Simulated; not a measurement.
Start from this file.

```cif
data_structure
_symmetry_space_group_name_H-M 'F -4 3 m'
_symmetry_Int_Tables_number 216
_cell_length_a 3.4796
_cell_length_b 3.4796
_cell_length_c 3.4796
_cell_angle_alpha 90.000
_cell_angle_beta 90.000
_cell_angle_gamma 90.000
_cell_volume 42.13
loop_
_atom_site_label
_atom_site_type_symbol
_atom_site_symmetry_multiplicity
_atom_site_Wyckoff_symbol
_atom_site_fract_x
_atom_site_fract_y
_atom_site_fract_z
_atom_site_occupancy
B1 B 4 d 0.25000 0.25000 0.75000 1
N1 N 4 a 0.00000 0.00000 0.00000 1
```

**Give a crystallographic description of this input.**

It has the composition BN. The atoms follow space group F-43m (No. 216); the Bravais lattice is face-centred cubic. The structure is of the kind named zinc blende (sphalerite type). With Z = 4, the cell contains 4 B, 4 N. The polyhedra are BN4 tetrahedra; they share corners. The B atoms are each bonded to four N in a tetrahedral arrangement at 1.51 Å. N is coordinated by four B in a tetrahedral arrangement at 1.51 Å. The bonds build a three-dimensional framework.

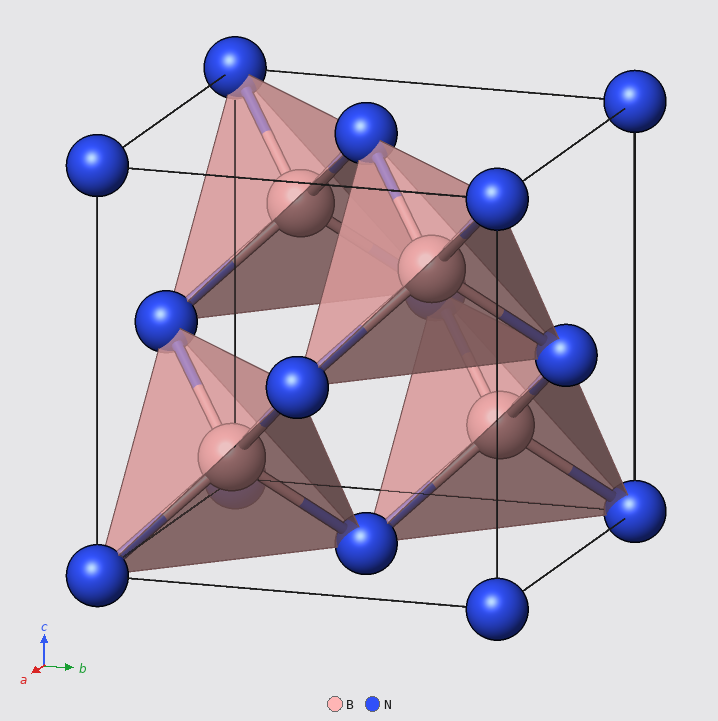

The image is a polyhedral drawing of a crystal, viewed slightly off an axis. The lines enclose the conventional unit cell; boundary atoms appear with their images. Colours: boron pink, nitrogen blue.

The structure comes from a structure listed in the Materials Project. It was relaxed with the program, DFT PBEsol, scalar-relativistic, plane waves, PAW under a constraint or pressure on the cell, so some stress remains.

At this level of theory the cell isn't at rest (compressed, at 50 GPa), so its distances can differ from those at equilibrium, the more so the softer the solid.

The PBEsol cell relaxation behind this (2 atoms in its input) took 21 s (wall time) on one thread of AMD EPYC 9R45 (Zen 5), with a peak memory of 0.38 GiB. Command: `dft run input.yaml --threads 1 --pin off --max-ram 3072MiB --backend cpu --events-out ev --progress --plain --runs-dir out`. The host was shared, so the time is rough. The program was a development build.
